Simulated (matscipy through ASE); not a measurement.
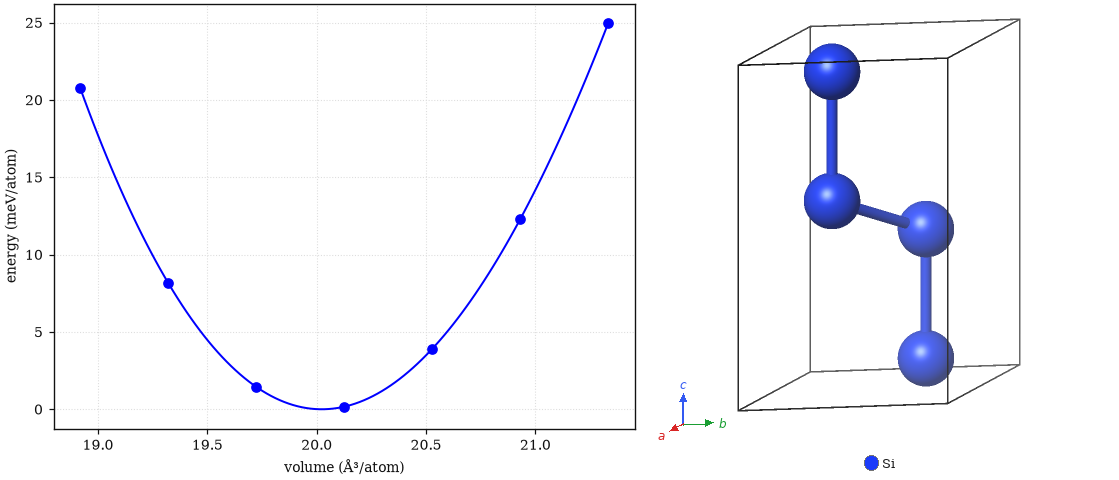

The plot gives the computed energy against volume for Si, space group P6_3/mmc (No. 194). The conventional cell is drawn beside the plot.

Cell as given: a = 3.831 Å, b = 3.831 Å, c = 6.333 Å, α = 90.00°, β = 90.00°, γ = 120.00°; 4 atoms.

Method: interatomic potential or force field; energies at scaled volumes of the given cell, shape and fractions fixed unless a setting frees them, counted from the fit's minimum, third-order Birch-Murnaghan fit (matscipy through ASE ASE 3.29.0, matscipy 1.3.0).

```json
{"setting": "method", "value": "Stillinger-Weber"}
{"setting": "potentials", "value": "Russo_PRX_8_021040_Si"}
```

The numbers behind the figure:

```csv
volume (Å³/atom),energy (meV/atom)
18.92,20.80
19.32,8.18
19.72,1.45
20.13,0.17
20.53,3.90
20.93,12.28
21.33,24.96
```

Keep in mind: the atomic fractions, and in a volume scan the shape, are frozen while scaling, which makes layered, chain and framework solids too stiff.

Cost: the run behind this took 0.8 s (wall time) on one thread of Arm Neoverse V2. The host was shared with other jobs, which can slow a run.
